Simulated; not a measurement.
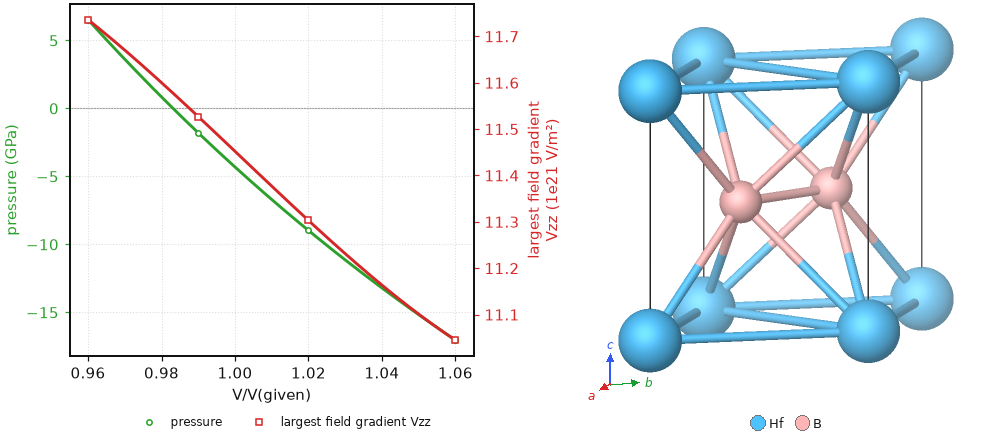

Computed with an electronic-structure code: periodic Kohn-Sham DFT of a crystal at fixed atoms, scaled to the stated factor times the given cell; pressure positive in compression. Level: PBEsol.

- method: all-electron PAW
- relativity: scalar
- k mesh: 15×15×12
- occupations: Fermi–Dirac
- smearing width: 0.03 eV
- nucleus: Gaussian

Cell as given: a = 3.140 Å, b = 3.140 Å, c = 3.480 Å, α = 90.00°, β = 90.00°, γ = 120.00°; 3 atoms.

Caption: Pressure and largest field gradient Vzz against V/V(given) for HfB₂, space group P6/mmm (No. 191). The conventional cell is drawn beside the plot.

V(given) is 9.90 Å³/atom.

The pressure falls from 6.5 GPa at V/V(given) 0.96 to −17.0 GPa at 1.06, and changes sign near 0.98. The largest field gradient Vzz falls from 11.736 1e21 V/m² at V/V(given) 0.96 to 11.045 1e21 V/m² at 1.06.

Limits of the calculation: field gradient without spin-orbit coupling on heavy atoms; no gap: field gradients move with the k mesh; no spin-orbit coupling on heavy atoms; the atomic fractions, and in a volume scan the shape, are frozen while scaling, which makes layered, chain and framework solids too stiff.

Input of one of the runs behind the figure:
```
crystal:
  lattice:
    - [3.1607954092, 0.0, 0.0]
    - [-1.5803977046, 2.7373291205, 0.0]
    - [0.0, 0.0, 3.5030470293]
  atoms:
    - { symbol: Hf, position: [0.0, 0.0, 0.0] }
    - { symbol: B, position: [0.3333333333, 0.6666666667, 0.5] }
    - { symbol: B, position: [0.6666666667, 0.3333333333, 0.5] }
kpoints:
  mp_grid: { grid: [15, 15, 12] }
scf:
  occupations: { method: fermi_dirac, width: 0.03 }
hamiltonian:
  xc: pbesol
  pseudopotentials: { kind: all_electron, datasets: crystal }
output:
  forces: true
  stress: true
  eigenvalues: true
  efg: { contact_densities: true }
```

Launched with:
```bash
dft run input.yaml --threads 1 --pin off --max-ram 4096MiB --backend cpu --events-out ev --progress --plain --runs-dir out
```

Timing: 4 timed runs behind this (inputs of 3 atoms) took 34 to 47 s of wall time each, on one thread of Arm Neoverse V1. The hosts were shared with other jobs. The program was a development build.
